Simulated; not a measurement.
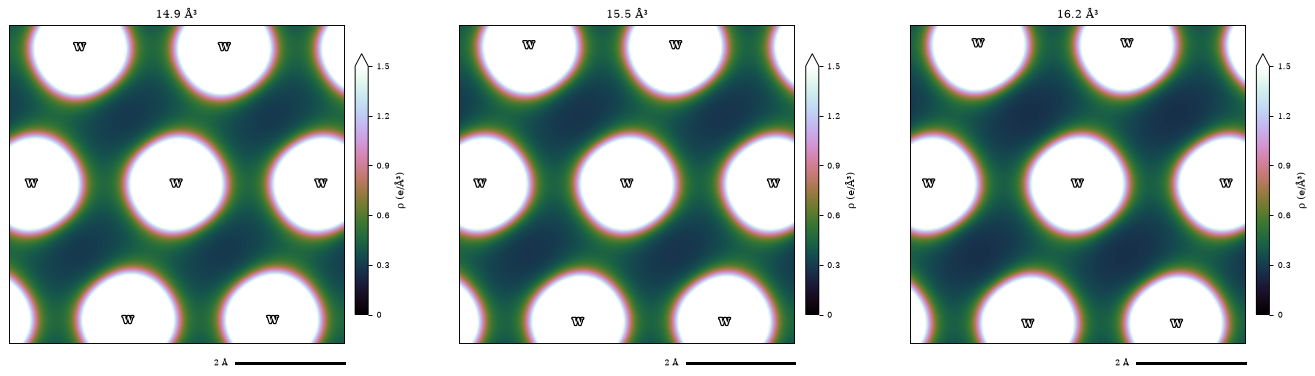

W. The valence charge density (pseudo) of cells scaled evenly to different volumes (given per atom above each panel), on the (11̄0) plane of each (indices in the axes of the cell below), at one length scale and on one colour scale.

These are results of Kohn-Sham DFT of a periodic cell, BHLYP, built-in PAW, not measurements.

The largest cell:

```cif
data_structure
_symmetry_space_group_name_H-M 'P 1'
_symmetry_Int_Tables_number 1
_cell_length_a 2.7589
_cell_length_b 2.7589
_cell_length_c 2.7589
_cell_angle_alpha 109.471
_cell_angle_beta 109.471
_cell_angle_gamma 109.471
_cell_volume 16.16
loop_
_atom_site_label
_atom_site_type_symbol
_atom_site_fract_x
_atom_site_fract_y
_atom_site_fract_z
_atom_site_occupancy
W1 W 0.00000 0.00000 0.00000 1
```

| volume (Å³/atom) | W–W contact in the plane (Å) | ρ at its midpoint (e/Å³) | pressure (GPa) | 
| --- | --- | --- | --- |
| 14.90 | 2.685 | 0.464 | 24.9 | 
| 15.21 | 2.704 | ? | ? | 
| 15.53 | 2.722 | 0.440 | 8.1 | 
| 16.16 | 2.759 | 0.423 | −1.5 | 

### Estimate the missing row, and compare with the calculation.

Over the known rows ln ρ falls by 1.25 per Å of W–W distance (a least-squares line), which gives 0.452 e/Å³ at 2.704 Å; the calculation gives 0.452 e/Å³. For the pressure, a straight line in volume between the neighbouring rows gives 16.6 GPa; the calculation gives 16.1, lower because pressure rises ever faster on compression.

Timing: 4 timed runs behind this (BHLYP single point) took 6.3 to 11 s of wall time each, on 2 threads of Arm Neoverse V1. Launch command: `dft run input.yaml --threads 2 --pin off --max-ram 5632MiB --backend cpu --events-out ev --progress --plain --runs-dir out`. The hosts were shared with other jobs. The program was a development build.
